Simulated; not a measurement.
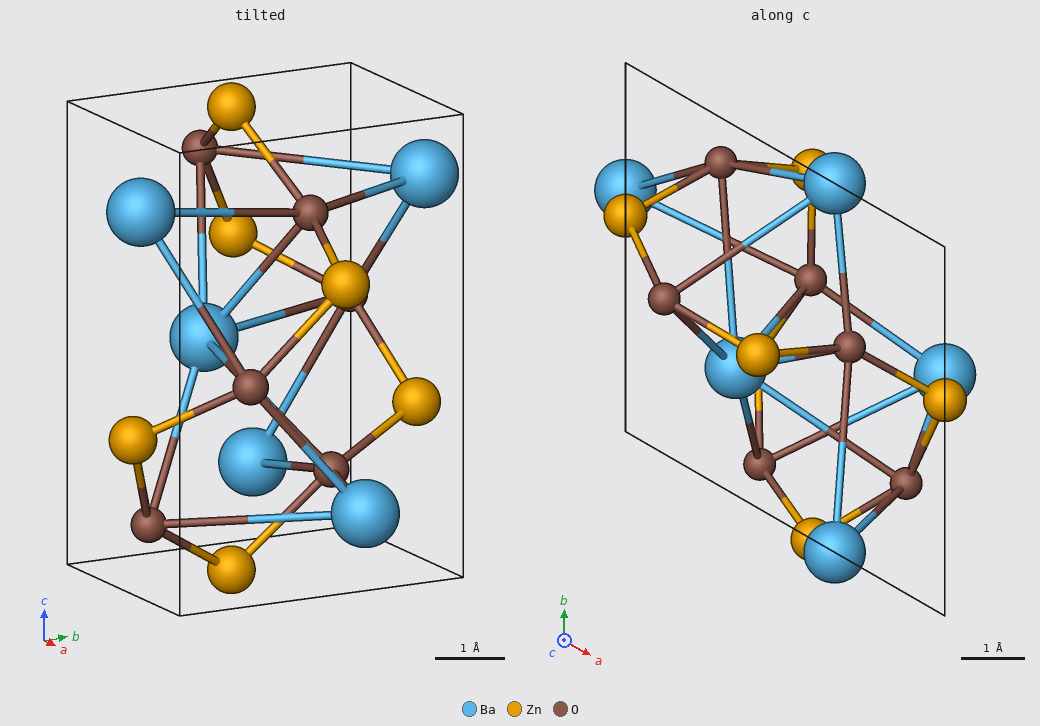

We look at a ball-and-stick model of the crystal slightly off an axis and along the c axis. The conventional unit cell is outlined; an atom on or near a face, edge or corner is repeated at each equivalent position.

BaZnO2, space group P3_121 (No. 152), a = 5.935 Å, b = 5.935 Å, c = 6.790 Å, α = 90.00°, β = 90.00°, γ = 120.00°. Its origin is a structure as deposited in the Crystallography Open Database. Earlier steps of the study may have refined or changed the cell and positions. It was the input of a calculation with the program.

This one geometry was computed with an electronic-structure code (DFT, plane waves, PAW) at four levels of theory: PBE, PBEsol, r2SCAN and PBE with spin-orbit coupling.

Question: Which level gives the highest pressure at this volume, and what does that say about its equilibrium volume?

Answer: Highest: PBE (0.0 GPa) and PBE with spin-orbit coupling (0.0 GPa), which points to the largest equilibrium volume. Lowest, with the smallest volume: PBEsol (-4.2 GPa). Levels within 0.5 GPa of each other can't be told apart.

Question: How does the band gap change with the level of theory?

Answer: PBEsol: a gap of 2.27 eV, indirect; PBE with spin-orbit coupling: a gap of 2.36 eV, indirect; PBE: a gap of 2.37 eV, indirect; r2SCAN: a gap of 2.81 eV, indirect.

Question: Collect the results in a table.

Answer:
| level | cutoff (eV) | k-mesh of the run's cell | gap (eV) | pressure (GPa) |
| --- | --- | --- | --- | --- |
| PBE | 420 | 6×6×4 | 2.37 | 0.0 |
| PBEsol | 420 | 6×6×4 | 2.27 | -4.2 |
| r2SCAN | 500 | 6×6×4 | 2.81 | -2.7 |
| PBE with spin-orbit coupling | 420 | 6×6×4 | 2.36 | 0.0 |

Gaps are taken on the k-mesh, the band path or extra points of each run.

Wall-clock times with 12 atoms in the input: PBE single point, 62 s; PBEsol single point, 65 s; r2SCAN single point, 1.7 min; PBE single point with spin-orbit coupling, 5.3 min. They ran on 2 threads (processor not recorded). Each time covers all that its run computed. The program was a development build.
